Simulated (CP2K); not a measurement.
**Geometry relaxation of Al2Ru (part 2 of 4)**

Continued. System: Al2Ru (Fddd, 6 atoms in the cell). Method: DFT, PBE, Gaussian and plane waves, basis SZV-MOLOPT-SR-GTH, GTH potentials (CP2K 2026.2); 5×5×5 k-mesh. The structure derives from a Materials Project entry. The geometry comes from this level: r2SCAN.

Geometry of the input (Å; fractional positions):
```
5.9334  0.0000  0.0000
3.2510  3.7761  0.0000
2.6824  -0.8427  3.6809
Al 0.0790  0.4210  0.0790
Al 0.4210  0.0790  0.4210
Al 0.1710  0.8290  0.1710
Al 0.8290  0.1710  0.8290
Ru 0.7500  0.7500  0.7500
Ru 0.5000  0.5000  0.5000
```

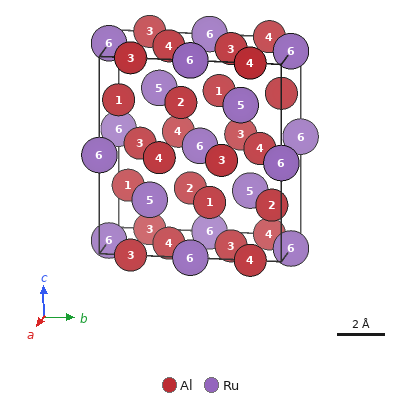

**Figure 1.** The starting structure (spheres-only view of the cell 4 times as large as that of the calculation, set on its symmetry axes, seen slightly off an axis; atoms are numbered from 1 in the order of the input).

### Output, continued
```
 Number of electrons:                                                         44
 Number of occupied orbitals:                                                 22
 Number of molecular orbitals:                                                34

 Number of orbital functions:                                                 36
 Number of independent orbital functions:                                     36

 SCF WAVEFUNCTION OPTIMIZATION

  ------------------------------------------------------------------------------
     1 Broy./Diag. 0.30E+00    0.6     0.95655204      -198.2746738072 -1.98E+02
     2 Broy./Diag. 0.30E+00    1.0     0.12402007      -200.0921391405 -1.82E+00
     3 Broy./Diag. 0.30E+00    1.0     0.01297406      -197.8769146956  2.22E+00
     4 Broy./Diag. 0.30E+00    1.0     0.01029706      -197.5761151255  3.01E-01
     5 Broy./Diag. 0.30E+00    1.0     0.00075472      -197.5573851368  1.87E-02
     6 Broy./Diag. 0.30E+00    1.0     0.00033142      -197.5584109929 -1.03E-03
     7 Broy./Diag. 0.30E+00    1.0     0.00002642      -197.5561565916  2.25E-03
     8 Broy./Diag. 0.30E+00    1.0     0.00004190      -197.5557750786  3.82E-04
     9 Broy./Diag. 0.30E+00    1.0     0.00002463      -197.5558608757 -8.58E-05
    10 Broy./Diag. 0.30E+00    1.0     0.00000418      -197.5558242913  3.66E-05
    11 Broy./Diag. 0.30E+00    1.0     0.00000152      -197.5557978828  2.64E-05
    12 Broy./Diag. 0.30E+00    1.0     0.00000009      -197.5558003545 -2.47E-06

  *** SCF run converged in    12 steps ***

  Electronic density on regular grids:        -44.0000000113       -0.0000000113
  Core density on regular grids:               43.9999999954       -0.0000000046
  Total charge density on r-space grids:       -0.0000000158
  Total charge density g-space grids:          -0.0000000158

  Overlap energy of the core charge distribution:               0.00000000000054
  Self energy of the core charge distribution:               -358.45719587266751
  Core Hamiltonian energy:                                     85.92565469326763
  Hartree energy:                                              98.93939266037036
  Exchange-correlation energy:                                -23.96365151969187
  Electronic entropic energy:                                  -0.00000031581048
  Fermi energy:                                                 0.46586527893316

  Total energy:                                              -197.55580035452954
  Total energy (extrapolated to T->0):                       -197.55580019662429

 ENERGY| Total FORCE_EVAL ( QS ) energy [hartree]           -197.555797329188238

 FORCES| Atomic forces [hartree/bohr]
 FORCES|   Atom     x               y               z               |f|
 FORCES|      1  1.29567898E-03 -1.31711329E-03  9.96782962E-04   2.09932078E-03
 FORCES|      2 -1.61789536E-03  1.18872502E-03 -1.32259010E-03   2.40414166E-03
 FORCES|      3 -1.29590285E-03  1.31741536E-03 -9.96800256E-04   2.09965668E-03
 FORCES|      4  1.61797725E-03 -1.18895432E-03  1.32248884E-03   2.40425445E-03
 FORCES|      5 -1.33080867E-04 -1.68666206E-04 -1.87764159E-04   2.85331712E-04
 FORCES|      6  1.32473265E-04  1.68492119E-04  1.87481510E-04   2.84759682E-04
 FORCES| Sum    -7.49573946E-07 -1.01308886E-07 -4.01199386E-07
 FORCES| Total atomic force                                       8.56204145E-07

 STRESS| Analytical stress tensor [bar]
 STRESS|                        x                   y                   z
 STRESS|      x        1.11281272899E+05  -1.62840750993E+04   1.75932562572E+04
 STRESS|      y       -1.62840750993E+04   9.94564090776E+04  -1.52861741678E+04
 STRESS|      z        1.75932562572E+04  -1.52861741678E+04   9.16399270562E+04
 STRESS| 1/3 Trace                                             1.00792536344E+05
 STRESS| Determinant                                           9.41908958696E+14

 STRESS| Eigenvectors and eigenvalues of the analytical stress tensor [bar]
 STRESS|                        1                   2                   3
 STRESS| Eigenvalues   7.87732233464E+04   8.85103955045E+04   1.35093990182E+05
 STRESS|      x          -0.243279493811      0.663043280531      0.707946817236
 STRESS|      y           0.445309012603      0.724758118046     -0.525761879202
 STRESS|      z           0.861693084100     -0.187348014321      0.471577936660

 SPGR STRESS| Symmetrized stress tensor [GPa]
 SPGR STRESS|                        x                   y                   z
 SPGR STRESS|      x        1.08836841133E+01  -1.84701048041E+00   1.44722547482E+00
 SPGR STRESS|      y       -1.84701048041E+00   1.00573750636E+01  -1.65824478166E+00
 SPGR STRESS|      z        1.44722547482E+00  -1.65824478166E+00   9.29966849186E+00
 SPGR STRESS| 1/3 Trace                                             1.00802425563E+01
 SPGR STRESS| Determinant                                           9.44101041629E+02

 SPGR STRESS| Eigenvectors and eigenvalues of the symmetrized stress tensor [GPa]
 SPGR STRESS|                        1                   2                   3
 SPGR STRESS| Eigenvalues   7.97724374897E+00   8.77241989160E+00   1.34910640282E+01
 SPGR STRESS|      x           0.015411435693      0.743163637574      0.668932205412
 SPGR STRESS|      y           0.631608173516      0.511399995242     -0.582701604610
 SPGR STRESS|      z           0.775134570767     -0.431483316774      0.461506819612

 OPT| **************************************************************************
 OPT| Step number                                                              1
 OPT| Optimization method                                                   BFGS
 OPT| Total energy [hartree]                                     -197.5557973292
 OPT| Internal pressure [bar]                                  100802.4255625667
 OPT| Effective energy change [hartree]                            -0.0023320081
 OPT| Predicted energy change [hartree]                            -0.0012886843
 OPT| Scaling factor                                                0.0000000000
 OPT| Step size                                                     0.0316225348
 OPT| Trust radius                                                  0.4724315332
 OPT| Decrease in energy                                                     YES
 OPT| Used time [s]                                                       13.648
 OPT|
 OPT| Maximum step size                                             0.0316225348
 OPT| Convergence limit for maximum step size                       0.0030000000
 OPT| Maximum step size is converged                                          NO
 OPT|
 OPT| RMS step size                                                 0.0103629321
 OPT| Convergence limit for RMS step size                           0.0015000000
 OPT| RMS step size is converged                                              NO
 OPT|
 OPT| Maximum gradient                                              0.0258241598
 OPT| Convergence limit for maximum gradient                        0.0003000000
 OPT| Maximum gradient is converged                                           NO
 OPT|
 OPT| RMS gradient                                                  0.0085311335
 OPT| Convergence limit for RMS gradient                            0.0003000000
 OPT| RMS gradient is converged                                               NO
 OPT|
 OPT| Pressure deviation [bar]                                 100802.4255625667
 OPT| Pressure tolerance [bar]                                    300.0000000000
 OPT| Pressure is converged                                                   NO
 OPT| **************************************************************************
 OPT| Estimated peak process memory after this step [MiB]                    261

 --------------------------
 OPTIMIZATION STEP:      2
 --------------------------

 CELL| Volume [angstrom^3]:                                            87.678034
 CELL| Vector a [angstrom]:       6.002     0.000     0.000   |a| =     6.002139
 CELL| Vector b [angstrom]:       3.237     3.871     0.000   |b| =     5.045498
 CELL| Vector c [angstrom]:       2.696    -0.858     3.774   |c| =     4.717163
 CELL| Angle (b,c), alpha [degree]:                                    76.873388
 CELL| Angle (a,c), beta  [degree]:                                    55.136571
 CELL| Angle (a,b), gamma [degree]:                                    50.096090
 CELL| Numerically orthorhombic:                                              NO
 CELL| Periodicity                                                           XYZ

 Extrapolation method: initial_guess

 Number of electrons:                                                         44
 Number of occupied orbitals:                                                 22
 Number of molecular orbitals:                                                34

 Number of orbital functions:                                                 36
 Number of independent orbital functions:                                     36

 SCF WAVEFUNCTION OPTIMIZATION

  ------------------------------------------------------------------------------
     1 NoMix/Diag. 0.30E+00    0.6     0.94600083      -198.1071775587 -1.98E+02
     2 Broy./Diag. 0.30E+00    1.0     0.13124488      -200.1946648599 -2.09E+00
     3 Broy./Diag. 0.30E+00    0.9     0.01892352      -197.8153889384  2.38E+00
     4 Broy./Diag. 0.30E+00    1.0     0.01155688      -197.5849886073  2.30E-01
     5 Broy./Diag. 0.30E+00    1.0     0.00112906      -197.5579446309  2.70E-02
     6 Broy./Diag. 0.30E+00    1.0     0.00044005      -197.5639005660 -5.96E-03
     7 Broy./Diag. 0.30E+00    1.0     0.00021073      -197.5613988050  2.50E-03
     8 Broy./Diag. 0.30E+00    1.0     0.00018606      -197.5612320122  1.67E-04
     9 Broy./Diag. 0.30E+00    1.0     0.00007799      -197.5609189737  3.13E-04
    10 Broy./Diag. 0.30E+00    1.0     0.00000287      -197.5608447785  7.42E-05
    11 Broy./Diag. 0.30E+00    1.0     0.00000282      -197.5607838855  6.09E-05
    12 Broy./Diag. 0.30E+00    1.0     0.00000050      -197.5607756444  8.24E-06

  *** SCF run converged in    12 steps ***

  Electronic density on regular grids:        -43.9999999906        0.0000000094
  Core density on regular grids:               43.9999999954       -0.0000000046
  Total charge density on r-space grids:        0.0000000048
  Total charge density g-space grids:           0.0000000048

  Overlap energy of the core charge distribution:               0.00000000000021
  Self energy of the core charge distribution:               -358.45719587266751
  Core Hamiltonian energy:                                     85.64410408830729
  Hartree energy:                                              99.11777176595707
  Exchange-correlation energy:                                -23.86545526225850
  Electronic entropic energy:                                  -0.00000036368308
  Fermi energy:                                                 0.43786493951659

  Total energy:                                              -197.56077564435077
  Total energy (extrapolated to T->0):                       -197.56077546250924

 ENERGY| Total FORCE_EVAL ( QS ) energy [hartree]           -197.560774655559243

 FORCES| Atomic forces [hartree/bohr]
 FORCES|   Atom     x               y               z               |f|
 FORCES|      1 -1.93136751E-03  5.89289470E-04 -6.30110999E-04   2.11529724E-03
 FORCES|      2  2.80943690E-04 -1.26650761E-03 -9.27873707E-04   1.59496724E-03
 FORCES|      3  1.93171942E-03 -5.88809060E-04  6.29980311E-04   2.11544586E-03
 FORCES|      4 -2.81168793E-04  1.26611192E-03  9.28021692E-04   1.59477884E-03
 FORCES|      5 -7.01163292E-04 -8.93851360E-04 -9.06974457E-04   1.45368596E-03
 FORCES|      6  7.00584311E-04  8.93895347E-04  9.06827126E-04   1.45334191E-03
 FORCES| Sum    -4.52177013E-07  1.28703762E-07 -1.30034340E-07
 FORCES| Total atomic force                                       4.87788519E-07

 STRESS| Analytical stress tensor [bar]
 STRESS|                        x                   y                   z
 STRESS|      x        3.64977483635E+04  -6.26510750560E+03   2.79601425129E+04
 STRESS|      y       -6.26510750560E+03   7.05957259821E+03  -1.65761449387E+04
 STRESS|      z        2.79601425129E+04  -1.65761449387E+04  -5.37512406316E+03
 STRESS| 1/3 Trace                                             1.27273989662E+04
 STRESS| Determinant                                          -1.09139619374E+13

 STRESS| Eigenvectors and eigenvalues of the analytical stress tensor [bar]
 STRESS|                        1                   2                   3
 STRESS| Eigenvalues  -2.43292012181E+04   8.27040892249E+03   5.42409891942E+04
 STRESS|      x          -0.353557234903      0.415117142221      0.838257144248
 STRESS|      y           0.380661640730      0.882428054174     -0.276437053384
 STRESS|      z           0.854455380300     -0.221356019664      0.470007995288

 SPGR STRESS| Symmetrized stress tensor [GPa]
 SPGR STRESS|                        x                   y                   z
 SPGR STRESS|      x        2.55750297709E+00  -1.64665623397E+00   1.34473031054E+00
 SPGR STRESS|      y       -1.64665623397E+00   1.18848638436E+00  -2.28135563146E+00
 SPGR STRESS|      z        1.34473031054E+00  -2.28135563146E+00   1.50749605901E-01
 SPGR STRESS| 1/3 Trace                                             1.29891298912E+00
 SPGR STRESS| Determinant                                          -5.30716870914E+00

 SPGR STRESS| Eigenvectors and eigenvalues of the symmetrized stress tensor [GPa]
 SPGR STRESS|                        1                   2                   3
 SPGR STRESS| Eigenvalues  -1.67017366604E+00   6.45697168073E-01   4.92121546532E+00
 SPGR STRESS|      x          -0.007316285835      0.743482113531      0.668715798243
 SPGR STRESS|      y           0.621170882418      0.527440221583     -0.579614999368
 SPGR STRESS|      z           0.783640993566     -0.411146153472      0.465688343946

 OPT| **************************************************************************
 OPT| Step number                                                              2
 OPT| Optimization method                                                   BFGS
 OPT| Total energy [hartree]                                     -197.5607746556
 OPT| Internal pressure [bar]                                   12989.1298911921
 OPT| Effective energy change [hartree]                            -0.0049773264
 OPT| Predicted energy change [hartree]                            -0.0049646322
 OPT| Scaling factor                                                0.0000000000
 OPT| Step size                                                     0.1468109029
 OPT| Trust radius                                                  0.4724315332
 OPT| Decrease in energy                                                     YES
 OPT| Used time [s]                                                       13.121
 OPT|
 OPT| Maximum step size                                             0.1468109029
 OPT| Convergence limit for maximum step size                       0.0030000000
 OPT| Maximum step size is converged                                          NO
 OPT|
 OPT| RMS step size
[...]
T| Estimated peak process memory after this step [MiB]                    275

 --------------------------
 OPTIMIZATION STEP:     11
 --------------------------

 CELL| Volume [angstrom^3]:                                            88.548470
 CELL| Vector a [angstrom]:       6.053     0.000     0.000   |a| =     6.052884
 CELL| Vector b [angstrom]:       3.185     3.882     0.000   |b| =     5.021553
 CELL| Vector c [angstrom]:       2.751    -0.936     3.768   |c| =     4.758343
 CELL| Angle (b,c), alpha [degree]:                                    77.612622
 CELL| Angle (a,c), beta  [degree]:                                    54.686774
 CELL| Angle (a,b), gamma [degree]:                                    50.633826
 CELL| Numerically orthorhombic:                                              NO
 CELL| Periodicity                                                           XYZ

 Extrapolation method: initial_guess

 Number of electrons:                                                         44
 Number of occupied orbitals:                                                 22
 Number of molecular orbitals:                                                34

 Number of orbital functions:                                                 36
 Number of independent orbital functions:                                     36

 SCF WAVEFUNCTION OPTIMIZATION

  ------------------------------------------------------------------------------
     1 Broy./Diag. 0.30E+00    0.6     0.94746648      -198.0783631290 -1.98E+02
     2 Broy./Diag. 0.30E+00    0.9     0.13305490      -200.2327723020 -2.15E+00
     3 Broy./Diag. 0.30E+00    0.9     0.02176454      -197.7907379638  2.44E+00
     4 Broy./Diag. 0.30E+00    1.0     0.01109183      -197.5890959489  2.02E-01
     5 Broy./Diag. 0.30E+00    0.9     0.00269960      -197.5316286380  5.75E-02
     6 Broy./Diag. 0.30E+00    1.0     0.00048020      -197.5658974563 -3.43E-02
     7 Broy./Diag. 0.30E+00    0.9     0.00017772      -197.5633946394  2.50E-03
     8 Broy./Diag. 0.30E+00    1.0     0.00018353      -197.5617792255  1.62E-03
     9 Broy./Diag. 0.30E+00    0.9     0.00013487      -197.5616770305  1.02E-04
    10 Broy./Diag. 0.30E+00    0.9     0.00000216      -197.5615778121  9.92E-05
    11 Broy./Diag. 0.30E+00    0.9     0.00000519      -197.5613938726  1.84E-04
    12 Broy./Diag. 0.30E+00    1.0     0.00000058      -197.5613880581  5.81E-06

  *** SCF run converged in    12 steps ***

  Electronic density on regular grids:        -43.9999999905        0.0000000095
  Core density on regular grids:               43.9999999954       -0.0000000046
  Total charge density on r-space grids:        0.0000000049
  Total charge density g-space grids:           0.0000000049

  Overlap energy of the core charge distribution:               0.00000000000023
  Self energy of the core charge distribution:               -358.45719587266751
  Core Hamiltonian energy:                                     85.59553858696046
  Hartree energy:                                              99.14851827419062
  Exchange-correlation energy:                                -23.84824732481967
  Electronic entropic energy:                                  -0.00000172171881
  Fermi energy:                                                 0.43321700890786

  Total energy:                                              -197.56138805808905
  Total energy (extrapolated to T->0):                       -197.56138719722964

 ENERGY| Total FORCE_EVAL ( QS ) energy [hartree]           -197.561380915412769
```

The PBE relaxation behind this (6 atoms in its input) took 3.3 min on 2 threads of Arm Neoverse V1. Launch command: `cp2k.psmp -i run.inp`. The host was shared with other jobs, which can slow a run.
